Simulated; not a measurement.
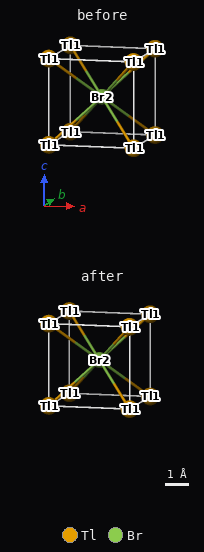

The structure of crystalline TlBr (set up in Pm-3m) before (top) and after (bottom) a relaxation, at one scale.

A ball-and-stick model of the cell of the calculation, seen slightly off an axis.

Case: relaxed at 7 GPa.

The calculation used an electronic-structure code, DFT LDA, scalar-relativistic, plane waves, PAW.

Input
```yaml
crystal:
  lattice:
    - [3.8397026499, 0.0, 0.0]
    - [0.0, 3.8397026499, 0.0]
    - [0.0, 0.0, 3.8397026499]
  atoms:
    - { symbol: Tl, position: [0.0, 0.0, 0.0] }
    - { symbol: Br, position: [0.5, 0.5, 0.5] }
basis:
  ecutwfc: 420
kpoints:
  mp_grid: { grid: [8, 8, 8] }
hamiltonian:
  xc: lda
scf:
  occupations: { method: fixed }
output:
  forces: true
  stress: true
  eigenvalues: true
relax:
  adjacent_minimum: "off"
  f_tol: 0.001
  max_steps: 60
  cell: { stress_tol: 0.02, p_target: 7.0 }
```

Run as
```bash
dft run input.yaml --threads 1 --pin off --max-ram 1228MiB --backend cpu --events-out ev --progress --plain --runs-dir out
```

> What changed between the two?

No atom moves by more than 0.005 Å relative to the cell. Cell: a = b = c 3.840 → 3.659 Å (−4.7 %). Volume −13.4 %. Among the contacts that change: Tl1–Br2 3.325 → 3.169 Å. The space group stays Pm-3m (No. 221). The energy rises by 71.6 meV per atom in 3 accepted moves (4 points after the start). With the target pressure of 7 GPa, the enthalpy E + pV changes by −94.5 meV per atom. All forces vanish by symmetry, so only the cell relaxes. Pressure: −0.01 GPa at the start and 6.99 GPa at the end. At 1 point the geometry stayed and the basis and grid were re-selected for the new cell (energy shift of 0.7 meV per atom at most each time).

The LDA cell relaxation behind this (2 atoms in its input) took 15 s of wall time on one thread of Arm Neoverse N1. The host was shared with other jobs. The program was a development build.
